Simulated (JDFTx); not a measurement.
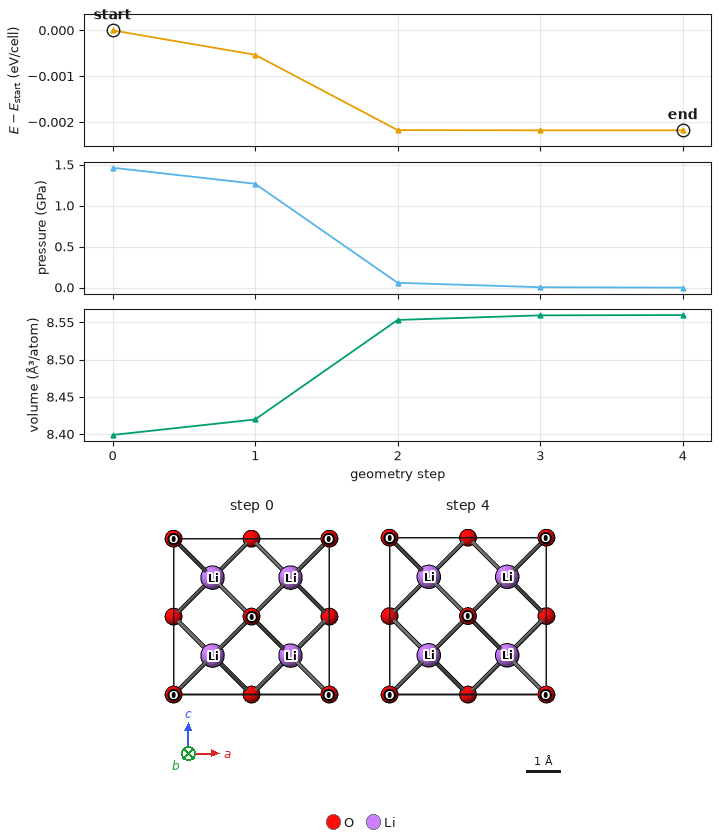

First and last geometry of a relaxation of solid Li2O (set up in Fm-3m), with the history of the run. Style: ball-and-stick. Shown: the conventional cell (4 times the calculation's cell), along the b axis. Lengths and directions refer to the drawn axes.

The run lets cell and atoms move.

Computed with JDFTx, Kohn-Sham DFT of a periodic cell, RPBE, PseudoDojo-SR-PBE-0.5-standard.

Input file:
```
lattice \
    0.0000000000     4.3971175137     4.3971175137 \
    4.3971175137     0.0000000000     4.3971175137 \
    4.3971175137     4.3971175137     0.0000000000
coords-type Lattice
ion O      0.0000000000     0.0000000000     0.0000000000 1
ion Li     0.2500000000     0.2500000000     0.2500000000 1
ion Li     0.7500000000     0.7500000000     0.7500000000 1

ion-species pseudo/O.upf
ion-species pseudo/Li.upf
elec-cutoff 42 336
elec-ex-corr gga-x-rpbe gga-c-pbe
kpoint-folding 10 10 10
elec-smearing Fermi 0.0018374661
elec-n-bands 11
electronic-SCF nIterations 100 energyDiffThreshold 1e-09
electronic-minimize nIterations 30 energyDiffThreshold 1e-7
forces-output-coords Cartesian
lattice-minimize nIterations 40 energyDiffThreshold 1e-6

dump-name run.$VAR
dump End Ecomponents EigStats BandEigs Kpoints Forces Stress
```

Launched with:
```bash
jdftx -c 1 -i Li2O.in -o Li2O.out
```

Did the run converge, and what did it change?

Answer. It converged. The energy falls by 2.2 meV per cell of the calculation in 4 geometry steps. All forces vanish by symmetry, so only the cell relaxes. Pressure: 1.46 GPa at the start and 0.00 GPa at the end. No atom moves by more than 0.005 Å relative to the cell. The volume changes by +1.9 %, with a = b = c 4.654 → 4.683 Å (+0.6 %). Some distances before and after: Li–Li 2.327 → 2.342 Å, Li–O 2.015 → 2.028 Å. The space group stays Fm-3m (No. 225). The run took 2.8 min on 1 thread of Arm Neoverse V1, on a shared host, peak memory 0.11 GiB.

```csv
step,"E − E(0), meV/atom","pressure, GPa","volume, Å³/atom"
0,0.00,1.46,8.399
1,-0.18,1.27,8.420
2,-0.72,0.06,8.553
3,-0.73,0.00,8.559
4,-0.73,0.00,8.560
```
